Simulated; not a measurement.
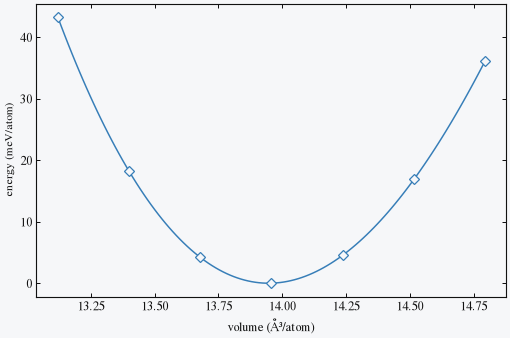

The plot gives the computed energy against volume for TiRh₃, space group Pm-3m (No. 221).

Structure:
```xyz
4
Lattice="3.8220 0.0000 0.0000 0.0000 3.8220 0.0000 0.0000 0.0000 3.8220" Properties=species:S:1:pos:R:3 pbc="T T T"
Rh    1.9110    1.9110    0.0000
Rh    1.9110    0.0000    1.9110
Rh    0.0000    1.9110    1.9110
Ti    0.0000    0.0000    0.0000
```

Calculation: plane-wave DFT, no spin polarisation; energies at scaled volumes of the given cell, shape and fractions fixed, counted from the fit's minimum, third-order Birch-Murnaghan fit. Level: r2SCAN.

- k mesh: 7×7×7
- occupations: Fermi–Dirac
- smearing width: 0.05 eV
- potentials: built-in PAW
- wave cutoff: 500 eV
- density cutoff: 2000 eV

From this curve and the settings, what does the calculation give for the pressure at the same points?

The pressure falls from 17.77 GPa at volume 13.12 Å³/atom to −12.89 GPa at 14.80 Å³/atom, and changes sign near 13.95 Å³/atom.

```
volume (Å³/atom)  pressure (GPa)
           13.12           17.77
           13.40           11.08
           13.68            5.12
           13.96           -0.20
           14.24           -4.93
           14.52           -9.14
           14.80          -12.89
```

Timing: the r2SCAN equation of state behind this (4 atoms in its input) took 12 s (wall time) on 2 threads of Intel Xeon 6975P-C (Granite Rapids). The host was shared, so the time is rough. The program was a development build.
